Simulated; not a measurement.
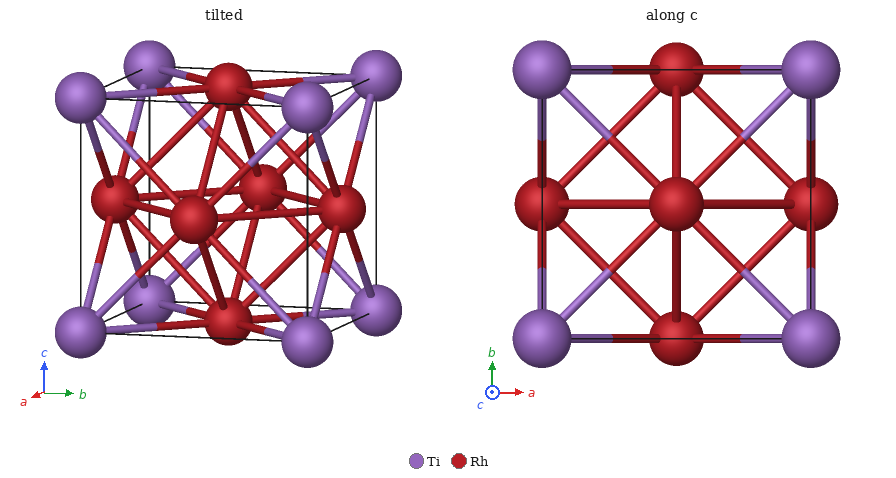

Crystal structure, ball-and-stick style, seen slightly off an axis and along the c axis. The conventional unit cell is outlined; an atom on or near a face, edge or corner is repeated at each equivalent position. Cell: a = 3.802 Å, b = 3.802 Å, c = 3.802 Å, α = 90.00°, β = 90.00°, γ = 90.00°.

The formula is TiRh3. It is primitive cubic, space group Pm-3m (No. 221). It adopts the structure known as Cu₃Au (L1₂) type. It has 4 atoms to the cell (1 Ti, 3 Rh). The neighbours of Ti are twelve Rh in a cuboctahedral arrangement at about 2.7 Å. Rh sits among eight Rh and four Ti in a cuboctahedral arrangement (about 2.7 Å to Rh, 2.7 Å to Ti). The bonds build a three-dimensional framework.

Starting structure: a structure as deposited in the Crystallography Open Database. Earlier steps of the study, as a rule a relaxation of our own, may have changed the cell and positions, so they can lie some per cent off the listed ones. It went into a calculation with the program.

Cost: a run of the PBEsol phonon calculation behind this needed 4.6 min of wall time on one thread of Arm Neoverse V2, with a peak memory of 2.2 GiB. The host was shared, and the program was a development build.
